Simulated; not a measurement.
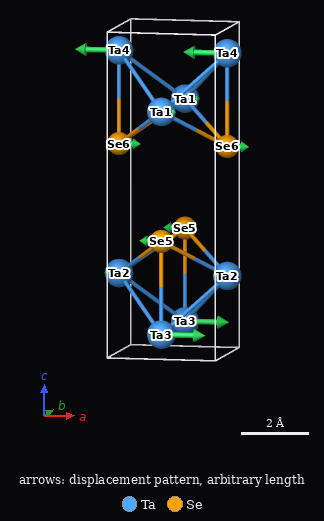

Normal modes of solid Ta$_{2}$Se, space group P4/nmm (No. 129), at the zone centre. The optical levels lie at 48 (×2), 92 (×2), 98, 161 (×2), 168 (×2), 169, 181 (×2), 185 (×2), 211 cm⁻¹. One mode is drawn. The green arrows give the relative displacements of the atoms. A ball-and-stick model of the cell of the calculation, seen slightly off an axis.

Computed with DFT PBEsol, scalar-relativistic, plane waves, PAW. Settings: plane-wave cutoff 420 eV; k-point mesh 10 × 10 × 4; occupations fermi dirac; smearing width 0.15 eV; no spin polarisation.

The frequencies depend somewhat on the k-mesh and the smearing.

Question: To which level does it belong?

Answer: The level at 161 cm⁻¹. This is the E_g mode (doubly degenerate; one member of the set is drawn), optical level 4 of 9, counted from below (close levels taken together), Raman-active by symmetry. All motion is along a; atoms of one kind move against one another, with no net shift of any sublattice; the kinetic energy is shared as Ta 94 %, Se 6 %.

The PBEsol phonon run behind this took 4.1 min on 2 threads of Arm Neoverse V1, with a peak memory of 2 GiB. Command: `dft run input.yaml --threads 2 --pin off --max-ram 7168MiB --backend cpu --events-out ev --progress --plain --runs-dir out`. The host was shared, and the program was a development build.
